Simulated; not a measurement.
Read the following structure.

```
Zr Cu
1.0
     6.89969    0.00000    0.00000
     0.00000    6.89969    0.00000
     0.00000    0.00000    6.89969
Zr Cu
4 20
Direct
  0.00000 0.00000 0.00000
  0.00000 0.50000 0.50000
  0.50000 0.00000 0.50000
  0.50000 0.50000 0.00000
  0.25000 0.25000 0.25000
  0.12422 0.37578 0.87578
  0.62422 0.12422 0.12422
  0.37578 0.12422 0.87578
  0.87578 0.37578 0.12422
  0.25000 0.75000 0.75000
  0.12422 0.87578 0.37578
  0.62422 0.62422 0.62422
  0.37578 0.62422 0.37578
  0.87578 0.87578 0.62422
  0.75000 0.25000 0.75000
  0.62422 0.37578 0.37578
  0.12422 0.12422 0.62422
  0.87578 0.12422 0.37578
  0.37578 0.37578 0.62422
  0.75000 0.75000 0.25000
  0.62422 0.87578 0.87578
  0.12422 0.62422 0.12422
  0.87578 0.62422 0.87578
  0.37578 0.87578 0.12422
```

> Before looking at a picture, describe the arrangement of atoms.

The material is ZrCu5. The lattice is face-centred cubic and the space group F-43m (No. 216). In the cell are 4 Zr, 20 Cu, which makes 4 formula units. The coordination shell of Zr holds 16 Cu at 2.86 to 2.99 Å. Some metal-metal contacts may not be counted. The bonds build a three-dimensional framework.

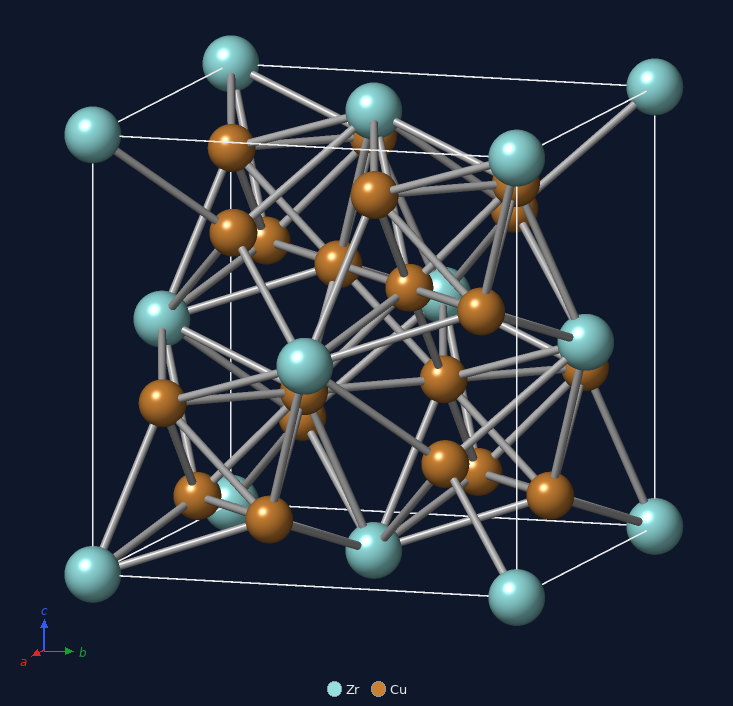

View slightly off an axis, drawn as a ball-and-stick model. Thin lines show the conventional unit cell, with boundary atoms drawn in all their periodic places. Colours: zirconium light teal, copper orange.

Origin of the cell: a structure as deposited in the Crystallography Open Database. A relaxation with DFT PBE, scalar-relativistic, plane waves, PAW gave the geometry drawn.

Run time: the PBE cell relaxation behind this (6 atoms in its input) took 3.6 min of wall time on one thread (processor not recorded). Command: `dft run input.yaml --threads 1 --pin off --max-ram 2560MiB --backend cpu --events-out ev --progress --plain --runs-dir out`. The program was a development build.
